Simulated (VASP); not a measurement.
System: Ga₂SeS (slab).

Input

```
PREC     = Accurate       # precision mode
ENCUT    = 520            # plane-wave cutoff, eV
EDIFF    = 1E-6           # SCF threshold, eV
ISMEAR   = 0              # smearing method
SIGMA    = 0.02           # smearing width, eV
LREAL    = F              # projectors in reciprocal space
LASPH    = T              # aspherical terms in the spheres
NELM     = 100            # most SCF steps
ALGO     = Fast           # electronic algorithm
ISIF     = 2              # what is computed and relaxed
LWAVE    = F              # write WAVECAR
LCHARG   = T              # write CHGCAR
LDIPOL   = T            
IDIPOL   = 3            
DIPOL    = 0.5 0.5 0.499
GGA      = PE             # functional
IVDW     = 12             # dispersion correction
LELF     = T              # ELF
LVHAR    = T            
LVACPOTAV= T            
NBANDS   = 27             # bands
```

Command:

```sh
cat potpaw_PBE.64/S/POTCAR potpaw_PBE.64/Ga_d/POTCAR potpaw_PBE.64/Se/POTCAR > POTCAR
mpirun -np 1 vasp_std > vasp.out
```

The calculation used Kohn-Sham DFT of a periodic cell, PBE with D3(BJ), VASP PAW PBE potentials, recommended (VASP 6.6.1).

Predict the valence pseudo-density and electron localisation function between the atoms.

Ga–S (2.37 Å): the density is about 0.53 e/Å³ at the midpoint; the ELF peaks at about 0.90 in the valence shell of S, 0.8 Å from its nucleus, and is about 0.65 at the midpoint.
Ga–Ga (2.45 Å): ρ is about 0.47 e/Å³ halfway; the ELF peaks at about 0.70 between the atoms.
Ga–Se (2.45 Å): ρ is about 0.5 e/Å³ halfway; the ELF is about 0.70 at the midpoint.

Does the calculation give a band gap?

It is gapped, with a Kohn–Sham gap of 2.2 eV on the k-point mesh (the band edges may lie off the mesh, which would make the gap smaller).

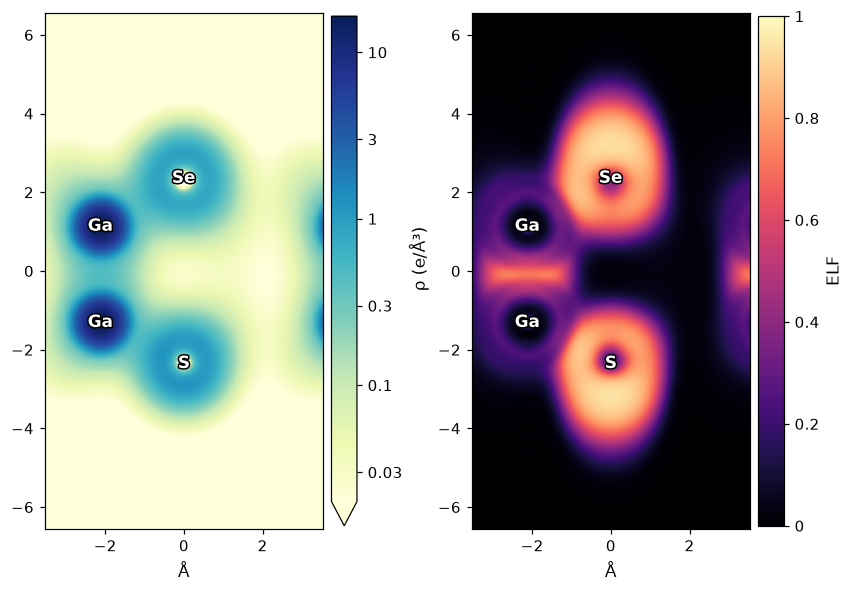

Computed valence pseudo-density and electron localisation function on the (110) plane of the calculation cell, a cut from vacuum to vacuum, in this order. 

In a PAW calculation such maps are meaningful between the atoms, not at the nuclei.

Run time: the PBE+D3(BJ) single point behind this (4 atoms in its input) took 4.5 min of wall time on one MPI rank of Intel Xeon 6975P-C (Granite Rapids). The host was shared with other jobs, which can slow a run.
